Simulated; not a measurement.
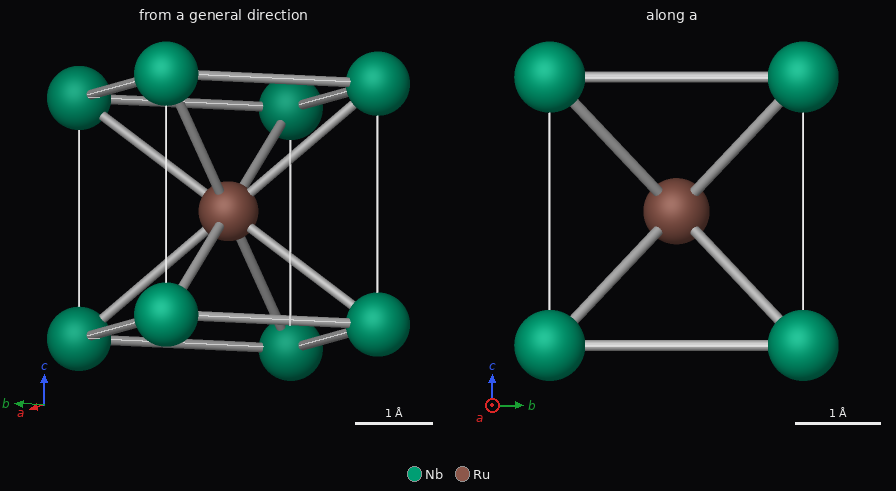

Crystal structure, ball-and-stick style, seen from a general direction and along the a axis. Atoms at the boundary of the conventional unit cell (the box) are drawn once for each face, edge or corner they touch.

Lattice parameters: a = 3.007 Å, b = 3.007 Å, c = 3.186 Å, α = 90.00°, β = 90.00°, γ = 90.00°.

> Formula?

NbRu. The cell holds 1 Nb, 1 Ru, counting shared atoms by their share.

> What is the Hermann-Mauguin symbol of the space group?

P4/mmm (No. 123), with Nb on 1a and Ru on 1d.

Its origin is a structure as deposited in the Crystallography Open Database. The cell was then strained or its atoms displaced on purpose. A calculation with the program used it as input.

At this level of theory the cell isn't at rest (compressed, at 21 GPa), so its distances can differ from those at equilibrium, the more so the softer the solid.

The PBEsol single point behind this (2 atoms in its input) took 5.5 s of wall time on one thread (processor not recorded). The program was a development build.
